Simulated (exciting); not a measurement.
**Mg: 7 runs along one coordinate**

System: Mg (1 atom in the cell).
Method: Kohn-Sham DFT of a periodic cell, PBEsol, all-electron LAPW+lo, shipped species files, no spin polarisation (exciting sodium).

The 7 runs differ only in the geometry, by an even scaling of the cell at fixed fractional positions. The structure derives from a Materials Project entry.

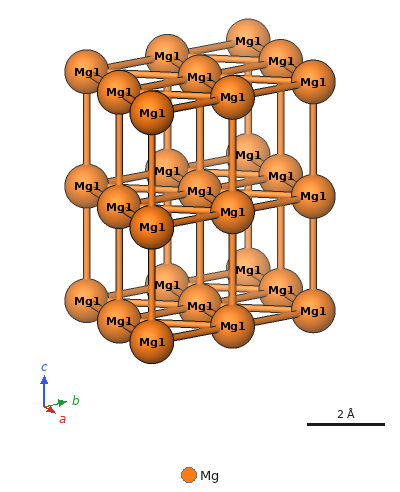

Figure 1. The structure of run 4 (ball-and-stick view of the cell of the calculation, repeated 2 × 2 × 2, seen slightly off an axis; atoms are numbered from 1 in the order of the input). An atom can appear more than once, as a periodic image.

### Input of run 4
```
<input>
  <title>Mg</title>
  <structure speciespath="./" tshift="false">
    <crystal scale="1">
      <basevect>5.764231220946 0.000000000000 0.000000000000</basevect>
      <basevect>-2.882115610567 4.991970670642 0.000000000000</basevect>
      <basevect>0.000000000000 0.000000000000 5.753909101271</basevect>
    </crystal>
    <species speciesfile="Mg.xml" rmt="2">
      <atom coord="0.000000000000 0.000000000000 0.000000000000"/>
    </species>
  </structure>
  <groundstate do="fromscratch" ngridk="10 10 9" rgkmax="7.5" gmaxvr="14" lmaxapw="10" lmaxmat="10" lmaxvr="8" xctype="GGA_PBE_SOL" stype="Fermi Dirac" swidth="0.00183747" nempty="8" ValenceRelativity="iora*" epsengy="1e-05" epspot="1e-05" maxscl="60" tforce="true" outputlevel="normal"/>
  <properties>
    <chargedensityplot>
      <plot3d>
        <box grid="16 16 16">
          <origin coord="0 0 0"/>
          <point coord="1 0 0"/>
          <point coord="0 1 0"/>
          <point coord="0 0 1"/>
        </box>
      </plot3d>
    </chargedensityplot>
    <elfplot>
      <plot3d>
        <box grid="16 16 16">
          <origin coord="0 0 0"/>
          <point coord="1 0 0"/>
          <point coord="0 1 0"/>
          <point coord="0 0 1"/>
        </box>
      </plot3d>
    </elfplot>
    <exccplot>
      <plot3d>
        <box grid="16 16 16">
          <origin coord="0 0 0"/>
          <point coord="1 0 0"/>
          <point coord="0 1 0"/>
          <point coord="0 0 1"/>
        </box>
      </plot3d>
    </exccplot>
  </properties>
</input>
```

Command:
```bash
OMP_NUM_THREADS=1 exciting_smp
```

Run 5 has the same physical settings and fractional positions; its lattice vectors (Å) are:
```
   3.070501    0.000000    0.000000
  -1.535251    2.659132    0.000000
   0.000000    0.000000    3.065003
```

### Results, with one run withheld

```csv
run,volume per atom (Å³),"free energy per atom, from the lowest run given (meV)"
1,23.063,14.49
2,23.553,7.29
3,24.044,2.63
4,24.535,0.00
5,25.025,?
6,25.516,0.28
7,26.007,2.82
```

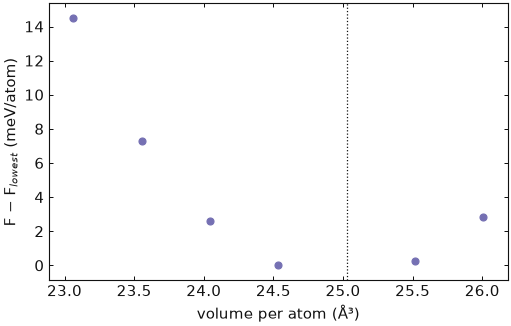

Figure 2. Free energy per atom of the runs given; the dotted line marks run 5.

Fit the runs given and predict run 5.

A cubic polynomial in V^(−2/3) (the Birch–Murnaghan form), fitted to the 6 runs given, misses them by at most 0.05 meV per atom. With x = V^(−2/3) − 0.11882 Å⁻², it reads F = 0.44321 + 1304.4 x + 3.7232e+05 x² + 1.5188e+06 x³ (meV per atom). At run 5 it gives −0.70 meV per atom, and the run itself gives −0.89. The fit has its minimum at 24.972 Å³ per atom, where V d²F/dV² gives 28.5 GPa. Cell shape and fractional positions are held, so this is the stiffness under even scaling; the relaxed bulk modulus wasn't computed.

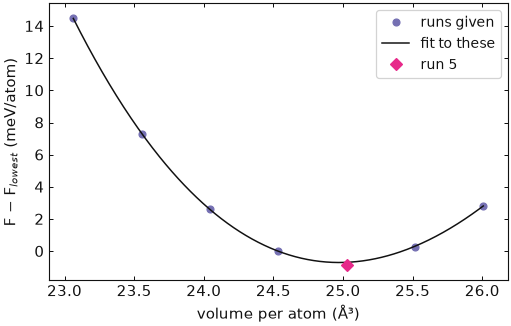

Figure 3. The fit and the withheld run.

### Some lines of the output (run 5)
```
[...]
 Absolute change in total energy   (target) :  0.555980E-04  ( 0.100000E-04)
 Total energy                               :      -199.89419024
 Fermi energy                               :         0.10699456
 DOS at Fermi energy (states/Ha/cell)       :         7.32212153
 Absolute change in total energy   (target) :  0.142105E-04  ( 0.100000E-04)
 Total energy                               :      -199.89419710
 DOS at Fermi energy (states/Ha/cell)       :         7.32211631
 Absolute change in total energy   (target) :  0.686116E-05  ( 0.100000E-04)
 Total energy                               :      -199.89418843
 Fermi energy                               :         0.10699458
 DOS at Fermi energy (states/Ha/cell)       :         7.32212224
 Absolute change in total energy   (target) :  0.867022E-05  ( 0.100000E-04)
 Total energy                               :      -199.89419355
 DOS at Fermi energy (states/Ha/cell)       :         7.32212198
```

Wall-clock times: PBEsol equation of state (6 runs), 21 to 30 s each; PBEsol single point, 27 s. They ran on one thread of Arm Neoverse V2. The times give a sense of scale, and aren't a controlled comparison. The hosts were shared with other jobs, which can slow a run.
